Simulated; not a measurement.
System: WS₂.

```cif
data_structure
_symmetry_space_group_name_H-M 'P 1'
_symmetry_Int_Tables_number 1
_cell_length_a 3.1878
_cell_length_b 3.1878
_cell_length_c 14.7750
_cell_angle_alpha 90.000
_cell_angle_beta 90.000
_cell_angle_gamma 120.000
_cell_volume 130.03
loop_
_atom_site_label
_atom_site_type_symbol
_atom_site_fract_x
_atom_site_fract_y
_atom_site_fract_z
_atom_site_occupancy
W1 W 0.33333 0.66667 0.25000 1
W2 W 0.66667 0.33333 0.75000 1
S1 S 0.33333 0.66667 0.64367 1
S2 S 0.66667 0.33333 0.14367 1
S3 S 0.33333 0.66667 0.85633 1
S4 S 0.66667 0.33333 0.35633 1
```

Space group P6₃/mmc.

Theory: DFT PBE, scalar-relativistic, plane waves, PAW.

> Predict the valence pseudo-density and electron localisation function between the atoms.

W–S (2.42 Å): ρ is about 0.62 e/Å³ halfway; the ELF peaks at about 0.85 in the valence shell of S, 0.8 Å from its nucleus, and is about 0.50 at the midpoint.

> Does the calculation make it a metal, or give it a gap?

It is gapped, with a Kohn–Sham gap of 1.6 eV at the computed k-points, an upper bound to the gap of this method.

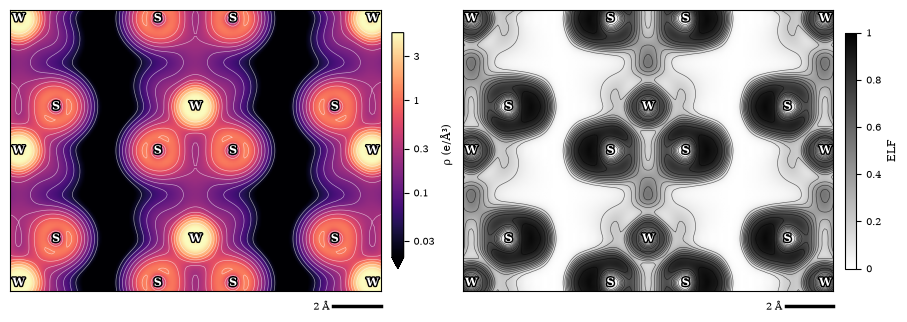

Computed valence pseudo-density and electron localisation function on the (110) plane of the conventional cell, in this order. 

Core electrons are frozen (PAW), and the valence fields are smoothed inside the atomic spheres.

A run of the PBE cell relaxation behind this (6 atoms in its input) took 2.2 min on one thread of Intel Xeon at 2.5 GHz (Skylake/Cascade Lake), with a peak memory of 0.48 GiB. Command: `dft run input.yaml --threads 1 --pin off --max-ram 2560MiB --backend cpu --events-out ev --progress --plain --runs-dir out`. The host was shared with other jobs. The program was a development build.
